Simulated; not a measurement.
## SiO2: a changed input and its effect

System: SiO2 (P3₁21, 9 atoms in the cell).
Method of run A: DFT, HSE06, plane waves, PAW, no spin polarisation.

The structure derives from an entry of the Crystallography Open Database. The geometry comes from this level: r2SCAN. Text and figures count atoms from 1; the logs count them from 0 in places.

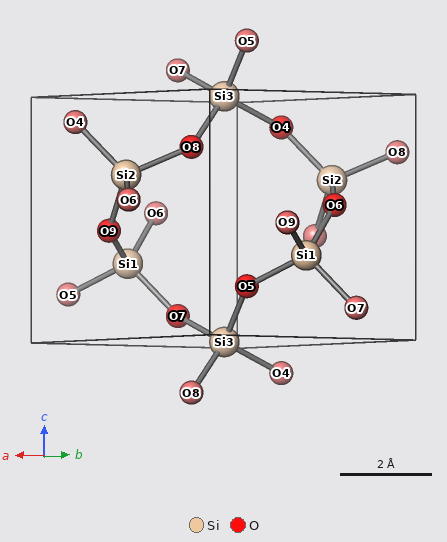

Figure 1. The structure (ball-and-stick view of the cell of the calculation, seen at an oblique angle; neighbours outside the cell are drawn fainter; atoms are numbered from 1 in the order of the input).

### Input, run A
```yaml
crystal:
  lattice:
    - [4.9197013914, 0.0, 0.0]
    - [-2.4598506957, 4.260586384, 0.0]
    - [0.0, 0.0, 5.4153800242]
  atoms:
    - { symbol: Si, position: [0.5310960177, 0.0, 0.3333333333] }
    - { symbol: Si, position: [0.0, 0.5310960177, 0.6666666667] }
    - { symbol: Si, position: [0.4689039823, 0.4689039823, 0.0] }
    - { symbol: O, position: [0.1439785417, 0.4131301215, 0.8822140374] }
    - { symbol: O, position: [0.5868698785, 0.7308484202, 0.2155473707] }
    - { symbol: O, position: [0.2691515798, 0.8560214583, 0.5488807041] }
    - { symbol: O, position: [0.4131301215, 0.1439785417, 0.1177859626] }
    - { symbol: O, position: [0.7308484202, 0.5868698785, 0.7844526293] }
    - { symbol: O, position: [0.8560214583, 0.2691515798, 0.4511192959] }
kpoints:
  mp_grid: { grid: [6, 6, 4] }
  band_path:
    path:
      - [0.0, 0.0, 0.0]
      - [0.5, 0.0, 0.0]
      - [0.3333333333, 0.3333333333, 0.0]
      - [0.0, 0.0, 0.5]
      - [0.5, 0.0, 0.5]
      - [0.3333333333, 0.3333333333, 0.5]
      - [0.0, 0.0, 0.05]
    npoints: 1
hamiltonian:
  xc: hse06
scf:
  occupations: { method: fixed }
  n_extra_bands: 6
output:
  forces: true
  stress: true
  eigenvalues: true
  write_density: true
  write_potential: true
  elf: true
  volumetric_format: npy
```

Command:
```bash
dft run input.yaml --threads 8 --pin off --max-ram 20275MiB --backend cpu --events-out ev --progress --plain --runs-dir out
```

Hardware: 8 threads of Intel Xeon @ 2.50GHz (Skylake/Cascade Lake), 189 GiB of memory available, shared host.

### Output, shortened to warnings, some set-up lines, iterations and results (run A)
```
Warning: output.stress: scf.convergence.dr2_threshold = 1e-7 eV (the SCF's general default) is looser than the 9e-10 eV advised for a printed stress (1e-10 eV for each atom of the cell: 9). What an SCF threshold leaves in a stress goes as its square root, and in the free energy as the threshold itself, and one threshold admits the most on a small cell: of the crystals measured, under no hybrid …
Warning: output.stress: scf.exx.energy_threshold = 1e-6 eV is looser than the 9e-8 eV advised for a stress under a hybrid functional (1e-8 eV for each atom of the cell: 9). Every SCF of the exchange loop can meet its threshold on dr2 while the loop round them stops early: no threshold on dr2 bounds what that leaves in the stress. Set scf.exx.energy_threshold to 9e-8 eV or tighter. The threshold …
Basis set: ecut = 420 eV, 2209 PW (Γ), exchange–correlation on 72×72×80 points (8 copies of the dense FFT grid, shifted against one another)
Symmetry: 6 space group operations
k-points: 24 of 144 (time reversal used)
Initial density: superposition of atomic densities (neutral atoms: chi_scale 0, normalization atom), corrected by the library's trained network
[...]
SCF iter   1: F=—  HF=-5322.148997 eV  |F-HF|=—  |Δ(HF+E_count)|=         —  Δρ=1.16e-3  dr2=8.02e-4  ethr=1.77e-3  ⟨swp⟩=2.0  Hψ=5506  notcnv=0
SCF iter   2: F=-5322.150825 eV  HF=-5322.150332 eV  |F-HF|=4.93e-4  |Δ(HF+E_count)|=   1.34e-3  Δρ=5.22e-4  dr2=6.97e-5  ethr=1.46e-7  ⟨swp⟩=2.3  Hψ=4077  notcnv=0
SCF 1 stopped early in 2 iterations: F = -5322.150825 eV  dr2 = 6.97e-5
SCF iter   1: F=—  HF=-5323.250407 eV  |F-HF|=—  |Δ(HF+E_count)|=         —  Δρ=6.76e-3  dr2=3.82e-2  ethr=1.45e-6  ⟨swp⟩=8.2  Hψ=4043  notcnv=0
SCF iter   2: F=—  HF=-5323.237810 eV  |F-HF|=—  |Δ(HF+E_count)|=   1.26e-2  Δρ=3.71e-3  dr2=6.27e-3  ethr=1.45e-6  ⟨swp⟩=4.9  Hψ=2958  notcnv=0
[... 5 lines ...]
SCF iter   1: F=—  HF=-5323.251312 eV  |F-HF|=—  |Δ(HF+E_count)|=         —  Δρ=3.51e-5  dr2=3.53e-7  ethr=2.65e-7  ⟨swp⟩=3.9  Hψ=1765  notcnv=0
SCF iter   2: F=—  HF=-5323.251313 eV  |F-HF|=—  |Δ(HF+E_count)|=   8.88e-7  Δρ=2.20e-5  dr2=3.44e-7  ethr=6.83e-10  ⟨swp⟩=6.0  Hψ=3046  notcnv=0  defer=5
SCF iter   3: F=—  HF=-5323.251313 eV  |F-HF|=—  |Δ(HF+E_count)|=   9.80e-8  Δρ=4.35e-6  dr2=1.02e-8  ethr=6.83e-10  ⟨swp⟩=3.0  Hψ=1990  notcnv=0
SCF iter   4: F=-5323.251313 eV  HF=-5323.251313 eV  |F-HF|=6.83e-9  |Δ(HF+E_count)|=   6.03e-8  Δρ=3.31e-6  dr2=7.93e-9  ethr=1.19e-11  ⟨swp⟩=6.8  Hψ=3048  notcnv=0  defer=27
SCF 3 converged in 4 iterations: F = -5323.251313 eV  dr2 = 7.93e-9
  Residual-converged pass: ⟨swp⟩=2.7  Hψ=1464  notcnv=0  max |occ|·‖R‖ = 9.3e-7 eV (tolerance 9.4e-7 eV)  dr2=7.96e-9  dr2_onsite=5.62e-10  max |Δocc| = 0.0e0
hybrid outer 2: dexx = +2.993e-7 eV, tail = 2.22e-8 eV, Δε = 9.14e-4 eV (about 3.18e-5 eV left of the loop's levels), ΔF = 3.68e-3 eV/Å (tail 3.09e-4)
NSCF: frozen V_eff on 7 k-points
hybrid SCF converged: 2 outer / 10 inner (+2 warm-up), last move |dexx| = 2.99e-7 eV, tail = 2.22e-8 eV
Stability not checked: this state was not tested for a lower state beside it, because the functional holds exact exchange (a hybrid, or Hartree-Fock), whose exchange loop this test does not read (fock_operator; see scf.lower_state_search)
Free energy (F): -5323.251313 eV
Frozen-core exchange: fock
Harris-Foulkes:  -5323.251313 eV  (|F-HF|=6.83e-9)
Internal energy: -5323.251313 eV  (E = F + TS)
E sigma→0 (E₀):  -5323.251313 eV
Fermi energy:    1.172889 eV
--- Per-component energies (eV) ---
  E_band       = -293.165982
  E_kinetic    = 1215.267733
  E_local      = -2950.445953  (includes V_loc(G=0)·N_el)
  E_nonlocal   = 352.399927
  E_hartree    = 1061.864068
  E_xc         = -493.291528
  E_vxc        = -568.227683  (∫ρ·V_xc dr)
  E_exx        = -138.335273  (= α·E_x^exact, valence–valence)
  E_paw        = -2477.302497  (= ΣΔE_a)
  E_vpaw       = -189.227856  (= ΣTr[D̂ρ^β])
  E_aug_tail   = 0.015500  (compensation charges beyond the density's cutoff)
  E_ewald      = -1893.085980
  E_core_change = -0.337308  (= ΣΔE_core)
  E_smearing   = -0.000000  (= −TS)
  E_closure    = 0.000000  (closes the sum)
  Σ components = -5323.251313   (vs F -5323.251313, Δ=0.00e0)
--- Forces (eV/Å), atoms counted from 1 ---
  atom   1  Si    -0.01077700     0.00000000    -0.00000000
  atom   2  Si     0.00538850    -0.00933315     0.00000000
  atom   3  Si     0.00538850     0.00933315    -0.00000000
  atom   4  O      0.03639645     0.05017129    -0.04161621
  atom   5  O     -0.06164783     0.00643461    -0.04161621
  atom   6  O      0.02525138    -0.05660589    -0.04161621
  atom   7  O      0.02525138     0.05660589     0.04161621
  atom   8  O      0.03639645    -0.05017129     0.04161621
  atom   9  O     -0.06164783    -0.00643461     0.04161621
  max |Σ_I F_I| component: 6.94e-17 eV/Å
--- Stress (GPa, compression-positive) ---
        0.160032       0.000000       0.000000
        0.000000       0.160032      -0.000000
        0.000000      -0.000000       0.115392
  P = ⅓ Tr σ = 0.1452 GPa (1.452 kbar)
```

The input of run B differs as follows (lines with − go, lines with + come):
```diff
-  mp_grid: { grid: [6, 6, 4] }
+  mp_grid: { grid: [6, 6, 6] }
-  xc: hse06
+  xc: r2scan
```

How does run B compare with run A?

The total energies belong to different methods, so their difference says nothing on which is more stable or more accurate. The gap on the mesh goes from 7.78 to 6.60 eV. The largest force goes from 0.075 to 0.003 eV/Å. The functional changes from HSE06 to r2SCAN. The SCF takes 7 iterations against 12. The default cutoff goes from 420 to 500 eV with the change. The irreducible k-points go from 24 to 34. The plane waves at Γ go from 2209 to 2869. On the same kind of shared host run B took about 0.059 times as long.

### Output, shortened to warnings, some set-up lines, iterations and results (run B)
```
Basis set: ecut = 500 eV, 2869 PW (Γ), exchange–correlation on 144×144×160 points (64 copies of the dense FFT grid, shifted against one another)
Symmetry: 6 space group operations
k-points: 34 of 216 (time reversal used)
Initial density: superposition of atomic densities (neutral atoms: chi_scale 0, normalization atom), corrected by the library's trained network
[...]
SCF iter   1: F=—  HF=-5340.040773 eV  |F-HF|=—  |Δ(HF+E_count)|=         —  Δρ=6.94e-3  dr2=5.50e-2  dr2_τ=7.87e-1  ethr=1.77e-3  ⟨swp⟩=5.0  Hψ=4773  notcnv=0  defer=112
SCF iter   2: F=—  HF=-5340.293197 eV  |F-HF|=—  |Δ(HF+E_count)|=   2.52e-1  Δρ=4.71e-3  dr2=1.83e-2  dr2_τ=1.15e-3  ethr=1.15e-4  ⟨swp⟩=3.1  Hψ=2283  notcnv=0  defer=134
SCF iter   3: F=—  HF=-5340.290050 eV  |F-HF|=—  |Δ(HF+E_count)|=   3.15e-3  Δρ=5.34e-4  dr2=1.56e-4  dr2_τ=1.52e-4  ethr=3.82e-5  ⟨swp⟩=2.1  Hψ=1652  notcnv=0  defer=134
SCF iter   4: F=—  HF=-5340.290159 eV  |F-HF|=—  |Δ(HF+E_count)|=   1.09e-4  Δρ=2.08e-4  dr2=2.52e-5  dr2_τ=2.30e-6  ethr=3.25e-7  ⟨swp⟩=2.0  Hψ=1854  notcnv=0  defer=134
SCF iter   5: F=—  HF=-5340.290162 eV  |F-HF|=—  |Δ(HF+E_count)|=   2.79e-6  Δρ=7.50e-5  dr2=6.46e-6  dr2_τ=3.54e-7  ethr=5.25e-8  ⟨swp⟩=2.0  Hψ=1771  notcnv=0  defer=109
SCF iter   6: F=—  HF=-5340.290163 eV  |F-HF|=—  |Δ(HF+E_count)|=   8.17e-7  Δρ=3.52e-5  dr2=1.52e-6  dr2_τ=2.24e-8  ethr=1.35e-8  ⟨swp⟩=2.1  Hψ=1754  notcnv=0  defer=109
SCF iter   7: F=-5340.290163 eV  HF=-5340.290163 eV  |F-HF|=6.04e-9  |Δ(HF+E_count)|=   1.43e-7  Δρ=6.14e-6  dr2=4.41e-8  dr2_τ=1.21e-9  ethr=2.08e-10  ⟨swp⟩=15.8  Hψ=9379  …
SCF 1 converged in 7 iterations: F = -5340.290163 eV  dr2 = 4.41e-8
NSCF: frozen V_eff on 7 k-points
SCF converged after 7 iterations
Free energy (F): -5340.290163 eV
Harris-Foulkes:  -5340.290163 eV  (|F-HF|=6.04e-9)
Internal energy: -5340.290163 eV  (E = F + TS)
E sigma→0 (E₀):  -5340.290163 eV
Fermi energy:    2.047462 eV
--- Per-component energies (eV) ---
  E_band       = -241.622218
  E_kinetic    = 1215.438832
  E_local      = -2952.589128  (includes V_loc(G=0)·N_el)
  E_nonlocal   = 353.933815
  E_hartree    = 1062.463746
  E_xc         = -600.449755
  E_vxc        = -794.699255  (∫ρ·V_xc dr)
  E_paw        = -2525.587172  (= ΣΔE_a)
  E_vpaw       = -238.529232  (= ΣTr[D̂ρ^β])
  E_aug_tail   = 0.006425  (compensation charges beyond the density's cutoff)
  E_vtau       = 49.893587  (kinetic-family band-sum trace: ∫τ·v_τ [+ j·A + Jᵃ·Aᵃ] dr)
  E_ewald      = -1893.085980
  E_core_change = -0.420944  (= ΣΔE_core)
  E_smearing   = -0.000000  (= −TS)
  E_closure    = 0.000000  (closes the sum)
  Σ components = -5340.290163   (vs F -5340.290163, Δ=0.00e0)
--- Forces (eV/Å), atoms counted from 1 ---
  atom   1  Si    -0.00116869     0.00000000     0.00000000
  atom   2  Si     0.00058434    -0.00101211     0.00000000
  atom   3  Si     0.00058434     0.00101211     0.00000000
  atom   4  O     -0.00191691    -0.00018952    -0.00160509
  atom   5  O      0.00112258    -0.00156533    -0.00160509
  atom   6  O      0.00079432     0.00175485    -0.00160509
  atom   7  O      0.00079432    -0.00175485     0.00160509
  atom   8  O     -0.00191691     0.00018952     0.00160509
  atom   9  O      0.00112258     0.00156533     0.00160509
  max |Σ_I F_I| component: 1.04e-17 eV/Å
--- Stress (GPa, compression-positive) ---
        0.026215       0.000000       0.000000
        0.000000       0.026215      -0.000000
        0.000000      -0.000000       0.022383
  P = ⅓ Tr σ = 0.0249 GPa (0.249 kbar)
```

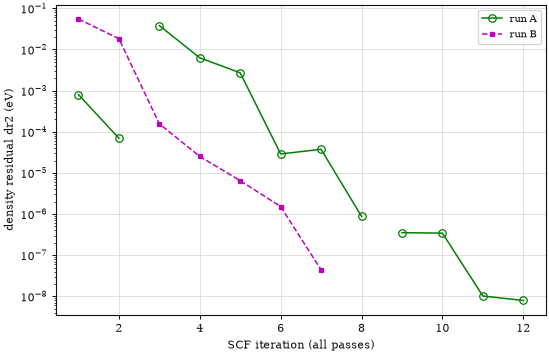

Figure 2. Convergence of the two runs: density residual dr2 against the SCF iteration. A break in a curve parts two SCF passes. Run A takes 12 iterations in all, and run B takes 7.

### The two runs side by side

| quantity | run A | run B |
| --- | --- | --- |
| outcome | converged | converged |
| free energy per atom (eV) | −591.4724 | −593.3656 |
| gap on the mesh (eV) | 7.78 | 6.60 |
| pressure (GPa) | 0.15 | 0.02 |
| largest force (eV/Å) | 0.075 | 0.003 |
| SCF iterations | 12 | 7 |
| irreducible k-points | 24 | 34 |
| plane waves at Γ | 2209 | 2869 |
| wall time (shared host) | 2.6 min | 9.3 s |

For run A: Warnings: the exchange loop's threshold is looser than advised for the stress; the SCF threshold is looser than advised for the printed stress.
